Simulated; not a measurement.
System: AlNi₂, space group P-3m1 (No. 164).

The given structure:
```yaml
crystal:
  lattice:
    - [3.97490, 0.00000, 0.00000]
    - [-1.98745, 3.44236, 0.00000]
    - [0.00000, 0.00000, 4.90604]
  atoms:
    - { symbol: Al, position: [0.33333, 0.66667, 0.19258] }
    - { symbol: Al, position: [0.66667, 0.33333, 0.80742] }
    - { symbol: Ni, position: [0.33333, 0.66667, 0.68754] }
    - { symbol: Ni, position: [0.66667, 0.33333, 0.31246] }
    - { symbol: Ni, position: [0.00000, 0.00000, 0.50000] }
    - { symbol: Ni, position: [0.00000, 0.00000, 0.00000] }
```

How it was computed, with an electronic-structure code: third-order Birch-Murnaghan fit to density functional energies at scaled volumes of the given relaxed cell, shape and atoms relaxed at each volume (as far as symmetry leaves them free); energies count from the fitted minimum; plane waves with PAW datasets, Γ-centred k mesh. Level: PBEsol, no spin polarisation.

- wave cutoff: 420 eV
- k mesh: 12×12×8
- occupations: Gaussian
- smearing width: 0.1 eV

Predict the energy above the minimum and pressure against volume. The volume takes the values 10.517, 10.853, 11.188, 11.524, 11.860 Å³/atom.

A third-order Birch–Murnaghan fit gives V0 = 11.19 Å³/atom, B0 = 190 GPa and B′ = 4.5. The energy above the minimum is 26.6 meV/atom at volume 10.517 Å³/atom and 21.5 meV/atom at 11.860 Å³/atom; the lowest computed point is at volume 11.188 Å³/atom (0.0 meV/atom). The pressure falls from 13.50 GPa at volume 10.517 Å³/atom to −9.70 GPa at 11.860 Å³/atom, and changes sign near 11.19 Å³/atom. The solid is metallic at every point.

| volume (Å³/atom) | energy above the minimum (meV/atom) | pressure (GPa) |
| --- | --- | --- |
| 10.517 | 26.6 | 13.50 |
| 10.853 | 6.3 | 6.20 |
| 11.188 | 0.0 | 0.00 |
| 11.524 | 5.7 | −5.25 |
| 11.860 | 21.5 | −9.70 |

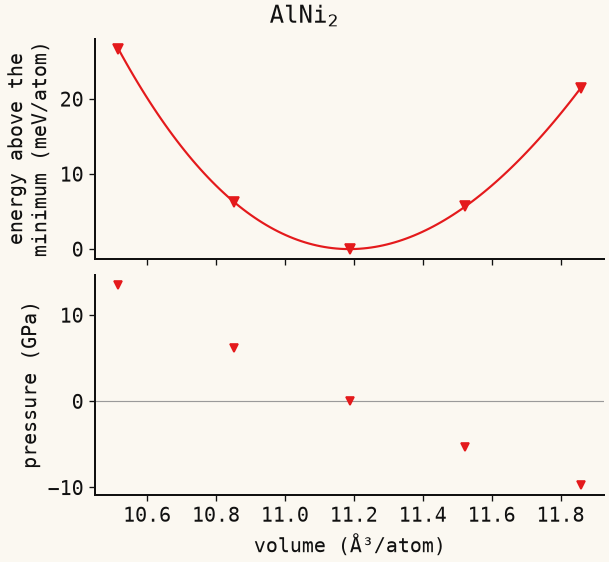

Caveats: no spin polarisation, a magnetic state may lie lower.

Wall-clock times with 6 atoms in the input, where recorded: PBEsol fixed-volume relaxation (4 runs), 69 to 77 s each on one thread of virtual AMD Turin (Zen 5); PBEsol cell relaxation, 2.1 min on one thread of Arm Neoverse V2. Launch command: `dft run input.yaml --threads 1 --pin off --max-ram 2560MiB --backend cpu --events-out ev --progress --plain --runs-dir out`. The times give a sense of scale, and aren't a controlled comparison. The hosts were shared, and the program was a development build.
